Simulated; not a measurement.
Take the following structure.

```xyz
4
Lattice="4.4999 0.0000 0.0000 0.0000 4.4999 0.0000 0.0000 0.0000 6.3264" Properties=species:S:1:pos:R:3 pbc="T T T"
Cd    0.0000    2.2499    4.8567
Cd    2.2499    0.0000    1.4697
Te    2.2499    2.2499    3.1632
Se    0.0000    0.0000    0.0000
```

Q: What crystal do these data define?

A: Chemical formula Cd2TeSe. Symmetry: P-4m2 (No. 115), primitive tetragonal lattice. The cell comprises 1 formula unit: 2 Cd, 1 Te, 1 Se. About every Cd there are two Te and two Se in a tetrahedral arrangement (2.82 Å to Te, 2.69 Å to Se). The coordination shell of Te holds four Cd in a tetrahedral arrangement at 2.82 Å. The neighbours of Se are four Cd in a tetrahedral arrangement at 2.69 Å. The bonds build a three-dimensional framework.

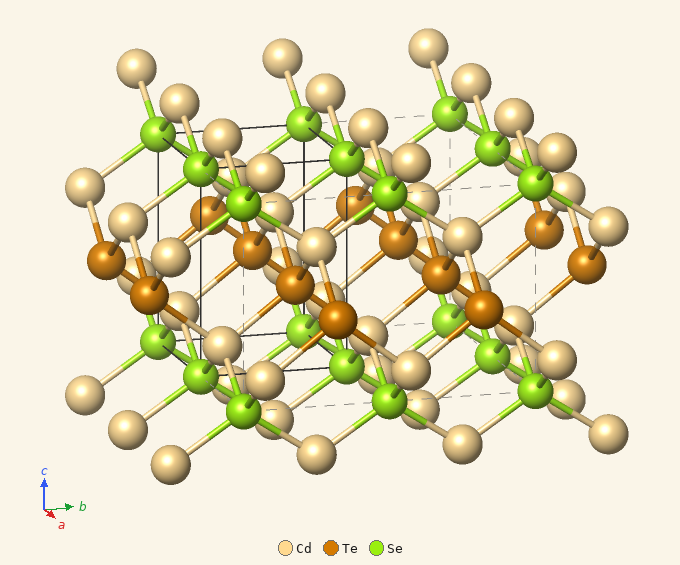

We look at a ball-and-stick model of the crystal slightly off an axis. Solid lines give the conventional unit cell, repeated here 2×2×1 times. Bonds that leave the box are completed with the atoms at their other ends.

Provenance: a structure listed in the Materials Project. Earlier steps of the study may have refined or changed the cell and positions. An electronic-structure calculation with the program was run on it.

Run time: the PBEsol single point behind this (4 atoms in its input) took 32 s (wall time) on one thread (processor not recorded). Launch command: `dft run input.yaml --threads 1 --pin off --max-ram 1228MiB --backend cpu --events-out ev --progress --plain --runs-dir out`. The program was a development build.
